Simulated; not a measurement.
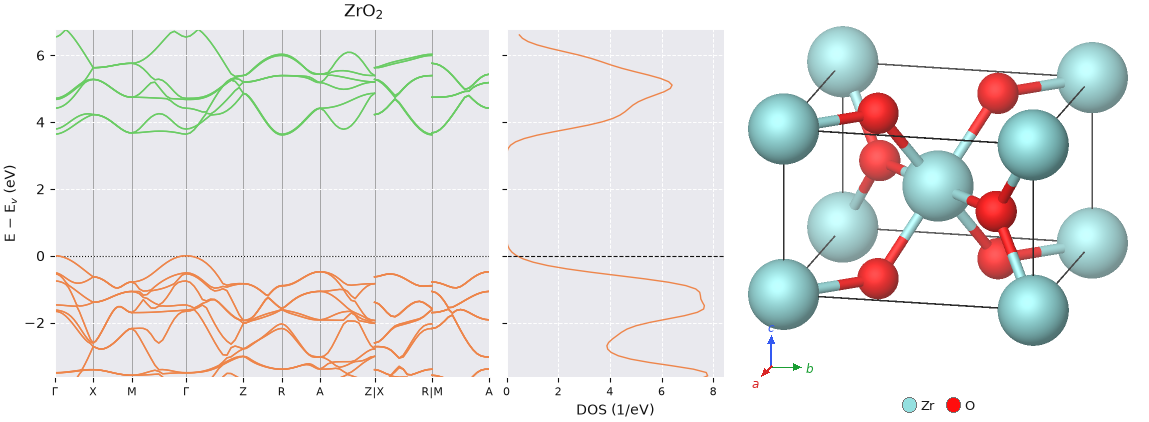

Band structure and density of states, beside the structure. Energies are counted from the top of the valence band. The DOS curve is built from the levels of the k mesh with Gaussians 0.55 eV wide, which also blur the band edges; ripples of that width can come from the mesh.

Structure: rutile-type ZrO2, space group P4_2/mnm (No. 136), 6 atoms in the cell; a = 4.868 Å, c = 3.259 Å (tetragonal axes).

Level of theory: BPBE with D4 dispersion, PseudoDojo standard, spin-orbit coupling, no magnetisation, 6×6×8 k mesh, 1143 eV cutoff, Methfessel-Paxton smearing of 0.05 eV.

Metal, semiconductor or insulator, and what is the gap?

The bands leave a gap. The gap along this path is 3.61 eV, from the valence-band top at Γ to the conduction-band bottom at R; the smallest direct gap, at Γ, is only slightly larger at 3.64 eV. At Γ the lowest conduction band lies only 0.02 eV higher.

What are the direct gaps at Γ, R and A?

The direct gaps are 3.64 eV at Γ, 4.51 eV at R and 4.89 eV at A.

How much do the top valence band and the lowest conduction band disperse along the path?

The top valence band spans 1.2 eV and the lowest conduction band 1.2 eV.

The potentials were made for another functional. LDA, GGA and most meta-GGA functionals understate gaps. The cell is at −3 GPa in this functional. The usual form of ZrO2 is monoclinic.

The BPBE+D4 band structure with spin-orbit coupling behind this (6 atoms in its input) took 7.4 min of wall time on 2 threads of Arm Neoverse V1. The host was shared, and the program was a development build.
